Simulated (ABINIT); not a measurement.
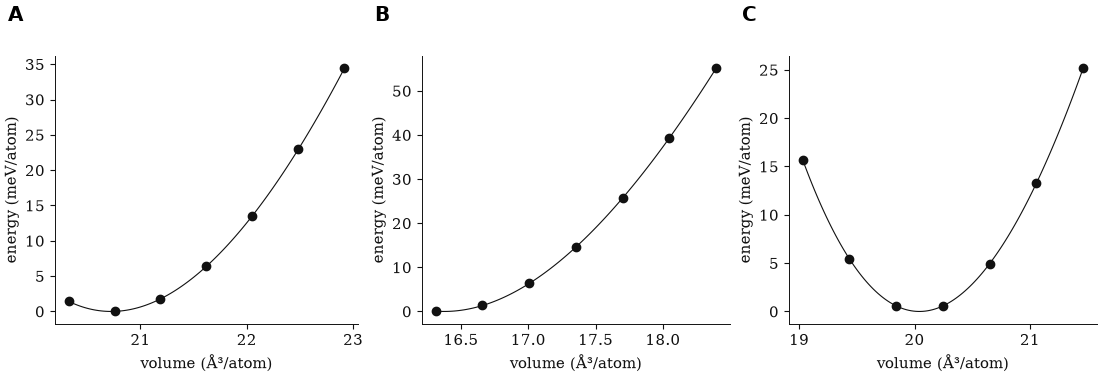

Each panel shows the energy against volume for one of these solids: AlP, F-43m (No. 216); Mg₂Ge, Fm-3m (No. 225); PbF₂, Fm-3m (No. 225).

Method: plane-wave DFT, no spin polarisation; energies at scaled volumes of the given cell, shape and fractions fixed, counted from the fit's minimum, third-order Birch-Murnaghan fit (ABINIT 10.8.3). Level: LDA.

Which panel belongs to which solid?

A is Mg₂Ge (energy from 0.01 meV/atom to 34.42 meV/atom, V0 20.73 Å³/atom, B0 57.3 GPa); B is PbF₂ (energy from 0.06 meV/atom to 55.11 meV/atom, V0 16.38 Å³/atom, B0 90.3 GPa); C is AlP (energy from 0.57 meV/atom to 25.16 meV/atom, V0 20.04 Å³/atom, B0 90.2 GPa).

For AlP, limits of the calculation: pressures at fixed basis lie under the slope of the energies.

For Mg₂Ge, limits of the calculation: pressures at fixed basis lie under the slope of the energies.

For PbF₂, limits of the calculation: the fit and the printed pressures may not fully agree, or the minimum may lie near the end of the range; pressures at fixed basis lie under the slope of the energies; spin-orbit coupling left out, heavy elements.

Timing: 3 timed runs behind this (LDA equation of state; inputs of 2 to 3 atoms) took 40 s to 5.4 min of wall time each, on 1 to 4 threads or MPI ranks of various AMD EPYC, Arm Neoverse and Intel Xeon processors. Launch command of the longest: `abinit run.abi > log 2>&1`. The hosts were shared, so the times are rough.
